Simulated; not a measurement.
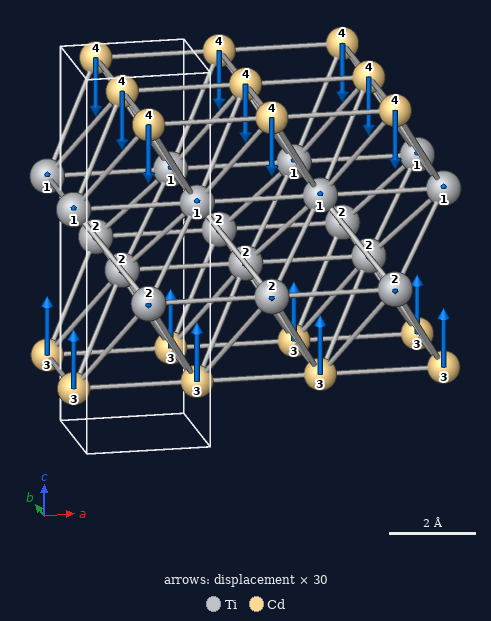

A relaxation of solid TiCd (set up in P4/nmm). The starting structure is drawn; blue arrows show the displacements (the part carried along by the change of the cell is left out), 30 times their true length.

A ball-and-stick model of the cell of the calculation, repeated 3 × 2 × 1 with one cell outlined, seen slightly off an axis.

These are results of DFT, PAW plane waves, PBE, not measurements.

Input file:
```yaml
crystal:
  lattice:
    - [2.934556, 0.0, 0.0]
    - [0.0, 2.934556, 0.0]
    - [0.0, 0.0, 9.048213]
  atoms:
    - { symbol: Ti, position: [0.0, 0.5, 0.608] }
    - { symbol: Ti, position: [0.5, 0.0, 0.392] }
    - { symbol: Cd, position: [0.0, 0.5, 0.13] }
    - { symbol: Cd, position: [0.5, 0.0, 0.87] }
  symmetry: { tolerance: 0.0003 }
kpoints:
  mp_grid: { grid: [6, 6, 2], shift: [0, 0, 0] }
magnetization:
  spin_polarized: false
scf:
  occupations: { method: fermi_dirac }
hamiltonian:
  pseudopotentials: { kind: paw }
  xc: pbe
basis:
  ecutwfc: 420
output:
  forces: true
  stress: true
  eigenvalues: true
relax:
  max_steps: 40
  cell: {}
```

Launched with:
```bash
dft run input.yaml --threads 1 --pin off --max-ram 2560MiB --backend cpu --events-out ev --progress --plain --runs-dir out
```

Question: Atoms of which element are displaced furthest, and by how much?

Answer: Cadmium: up to 0.048 Å, against 0.004 Å for titanium.

Question: Describe the change and its energy.

Answer: The largest moves relative to the cell, 0.048 Å, are those of Cd3 and Cd4. Cd3 goes along +c. Largest moves by element: Cd 0.048 Å, Ti 0.004 Å. The drawn cell changes as follows: a = b 2.935 → 2.907 Å (−0.9 %), c 9.048 → 9.090 Å (+0.5 %); the volume changes by −1.4 %. Among the contacts that change: Cd3–Cd4 3.137 → 3.206 Å, Ti1–Cd4 3.151 → 3.107 Å, Ti1–Ti1 2.935 → 2.907 Å, Cd3–Cd3 2.935 → 2.907 Å. The space group stays P4/nmm (No. 129). The energy falls by 5.3 meV per atom in 3 accepted moves (4 points after the start). The largest force component goes from 0.29 to 0.0022 eV/Å. The pressure goes from −1.27 to −0.01 GPa. At 1 point the geometry stayed and the basis and grid were re-selected for the new cell (energy shift of 0.1 meV per atom at most each time). The run took 16 s on 1 thread of Arm Neoverse V1, with other jobs on the host, peak memory 0.37 GiB.
